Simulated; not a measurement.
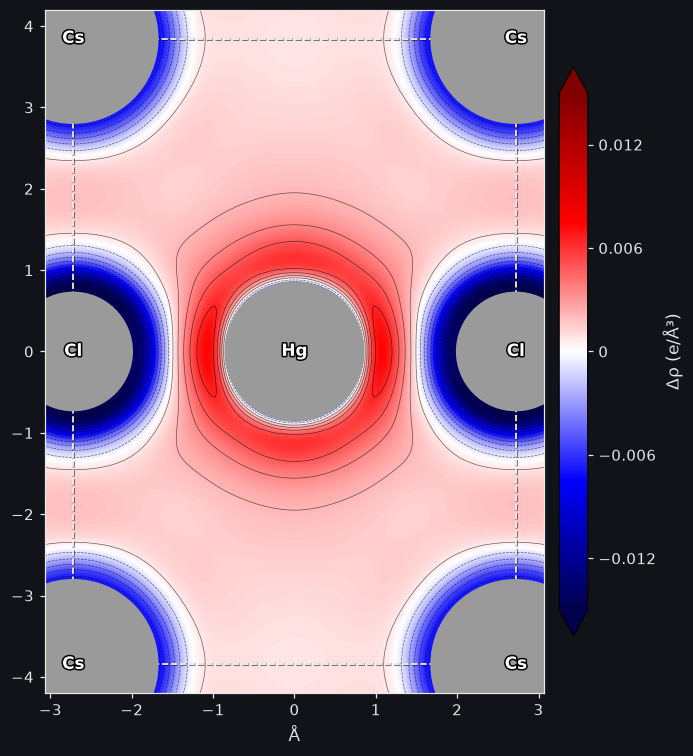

CsHgCl3: difference of two self-consistent densities at the same geometry, ρ(LDA) − ρ(PBE), on the (011̄) plane of the conventional cell. Grey discs cover the cores, where the PAW densities can't be compared. Cores are masked to 1.0 Å (Cs), 0.9 Å (Hg) and 0.7 Å (Cl).

Space group Pm-3m. Spin-orbit coupling, left out here, splits and shifts the levels of such heavy elements, by tenths of an eV up to several eV.

Both runs: unnamed code, scalar-relativistic, plane waves and PAW, same cutoff, k-points and PAW files (made with PBE).

How does the change of level move the electrons?

Against PBE, and outside the masked cores, the largest gain, 0.007 e/Å³, lies 1.1 Å from a mercury nucleus and 1.6 Å from a chlorine one, and the largest loss lies at the edge of the masked core of Cl.
- Bader charges are Cs +0.89, Hg +0.86 and Cl −0.58 e with PBE and Cs +0.87, Hg +0.79 and Cl −0.56 e with LDA.
- At this volume the pressure is −1 GPa with PBE and −4 GPa with LDA.

Time and hardware: of two timed runs behind this (inputs of 5 atoms), the shorter took 25 s of wall time and the longer 26 s, on 2 threads of Intel Xeon at 2.7 GHz. The hosts were shared, so the times are rough. The program was a development build.
